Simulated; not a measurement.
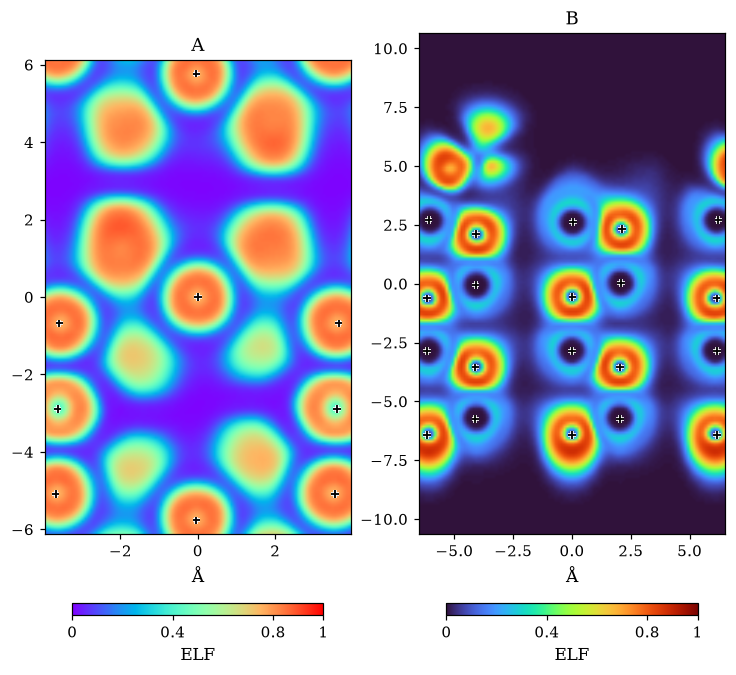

The ELF of 2 systems, each on a plane through atoms (crosses mark nuclei in the plane).

These are results of DFT PBE+D3(BJ), scalar-relativistic, plane waves, PAW, not measurements.

System 1: Hf4S8F (cell charge −1, with a compensating background) (cell with a defect), the (110) plane of the calculation cell. 

```cif
data_structure
_symmetry_space_group_name_H-M 'P 1'
_symmetry_Int_Tables_number 1
_cell_length_a 6.8044
_cell_length_b 6.8044
_cell_length_c 7.2117
_cell_angle_alpha 105.365
_cell_angle_beta 105.365
_cell_angle_gamma 115.998
_cell_volume 259.90
loop_
_atom_site_label
_atom_site_type_symbol
_atom_site_fract_x
_atom_site_fract_y
_atom_site_fract_z
_atom_site_occupancy
Hf1 Hf 0.49416 0.49302 0.49957 1
Hf2 Hf 0.00455 0.00348 0.49952 1
Hf3 Hf 0.44509 0.56192 0.00893 1
Hf4 Hf 0.05351 0.93483 0.99024 1
S1 S 0.04281 0.26117 0.30590 1
S2 S 0.55165 0.82657 0.38020 1
S3 S 0.01143 0.23707 0.83485 1
S4 S 0.59588 0.82149 0.83484 1
S5 S 0.48720 0.25961 0.16414 1
S6 S 0.90267 0.67506 0.16418 1
S7 S 0.45585 0.23535 0.69320 1
S8 S 0.94708 0.67000 0.61903 1
F1 F 0.24940 0.74847 0.99973 1
```

System 2: In16BN16F3 (slab), the (110) plane of the calculation cell, a cut from vacuum to vacuum. Relaxed with some atoms held in place (force components of up to 1.6 eV/Å remain on those).

```cif
data_structure
_symmetry_space_group_name_H-M 'P 1'
_symmetry_Int_Tables_number 1
_cell_length_a 7.1108
_cell_length_b 7.1108
_cell_length_c 29.2972
_cell_angle_alpha 90.000
_cell_angle_beta 90.000
_cell_angle_gamma 120.000
_cell_volume 1282.91
loop_
_atom_site_label
_atom_site_type_symbol
_atom_site_fract_x
_atom_site_fract_y
_atom_site_fract_z
_atom_site_occupancy
N1 N 0.16667 0.33333 0.27306 1
N2 N 0.16667 0.83333 0.27306 1
N3 N 0.66667 0.33333 0.27306 1
N4 N 0.66667 0.83333 0.27306 1
In1 In 0.33333 0.16667 0.29685 1
In2 In 0.33333 0.66667 0.29685 1
In3 In 0.83333 0.16667 0.29685 1
In4 In 0.83333 0.66667 0.29685 1
N5 N 0.33333 0.16667 0.37114 1
N6 N 0.33333 0.66667 0.37114 1
N7 N 0.83333 0.16667 0.37114 1
N8 N 0.83333 0.66667 0.37114 1
In5 In 0.16667 0.33333 0.39493 1
In6 In 0.16667 0.83333 0.39493 1
In7 In 0.66667 0.33333 0.39493 1
In8 In 0.66667 0.83333 0.39493 1
N9 N 0.17006 0.33591 0.47146 1
N10 N 0.16518 0.82965 0.47376 1
N11 N 0.66674 0.33593 0.47145 1
N12 N 0.66664 0.83257 0.46997 1
In9 In 0.33384 0.16673 0.49117 1
In10 In 0.34040 0.66789 0.49356 1
In11 In 0.83301 0.16513 0.49046 1
In12 In 0.82823 0.66788 0.49355 1
N13 N 0.33310 0.16447 0.57083 1
N14 N 0.34538 0.66744 0.57206 1
N15 N 0.83030 0.15905 0.56443 1
N16 N 0.82330 0.66737 0.57207 1
In13 In 0.15830 0.32827 0.58479 1
In14 In 0.16304 0.82487 0.58200 1
In15 In 0.67169 0.32830 0.58484 1
In16 In 0.67218 0.84307 0.60538 1
B1 B 0.79277 0.08208 0.66912 1
F1 F 0.02681 0.22129 0.66088 1
F2 F 0.69974 0.22282 0.66100 1
F3 F 0.75490 0.00609 0.71225 1
```

### Match each panel to its system.

Panel A is system 1, Hf4S8F: the plane holds Hf and F. Hf–F (2.21 Å): the ELF peaks at about 0.80 in the valence shell of F, 0.6 Å from its nucleus, and drops to about 0.10 between the two atoms; no localised pair shows between them. Panel B is system 2, In16BN16F3: the plane holds N and In. In–N (2.11 Å): the ELF peaks at about 0.80 in the valence shell of N, 0.7 Å from its nucleus, and is about 0.25 at the midpoint (no shared electron pair shows on this line).

Timing: of two timed runs behind this (PBE+D3(BJ) relaxation; inputs of 13 to 36 atoms), the shorter took 98 s of wall time and the longer 43 min, on 4 threads of Arm Neoverse V2. Launch command: `dft run input.yaml --threads 4 --pin off --max-ram 10240MiB --backend cpu --events-out ev --progress --plain --runs-dir out`. The hosts were shared with other jobs. The program was a development build.
